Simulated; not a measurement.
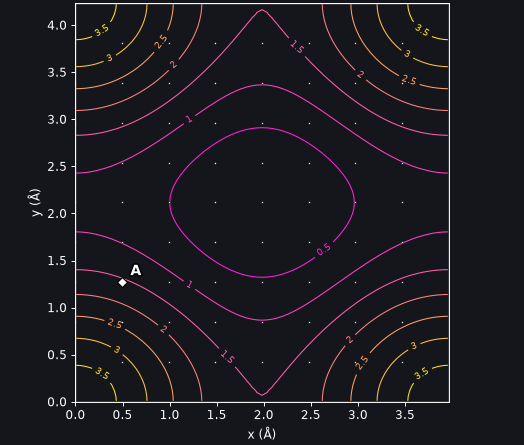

A bilayer of two GeSe sheets (8 atoms in the cell). The upper layer of a bilayer is slid over the lower one; relaxed at each slide: nothing; the origin of the map has Se6 above Se3; the distance between the facing planes is held at 3.71 Å. Places are given modulo a cell vector. The map is drawn in real space over the plane of the slide. The scan uses an 8 × 10 grid; 30 points were computed and 50 follow by symmetry. All energies are given in meV/Å² relative to the lowest grid point. At a held distance the lowest stacking need not be the one that binds best once the distance relaxes. These are results of DFT PBE+D3(BJ), scalar-relativistic, plane waves, PAW, not measurements. Settings: cutoff 420 eV, k-mesh 7×6×1, gaussian smearing 0.05 eV, no spin polarisation.

In the figure: contour lines labelled in meV/Å², dots at the grid points, the outline of one cell of the plane, the point A. Between grid points the surface is interpolated.

**Is A at rest? If not, where is it pushed?**

A, at (1/8, 3/10) of the cell vectors, is not a stationary point. The computed force is 0.031 eV/Å in the plane, pointing up in the picture (components 0.011 and 0.029 eV/Å, for the cell of 16.78 Å², or 1.9 meV/Å² for each Å).

PAW datasets: the set soft_1.

The run behind this (8 atoms in its input) took 4.9 min of wall time on 2 threads of AMD EPYC 9R45 (Zen 5). Launch command: `dft run input.yaml --threads 2 --pin off --max-ram 6144MiB --backend cpu --events-out ev --progress --plain --runs-dir out`. The host was shared, and the program was a development build.
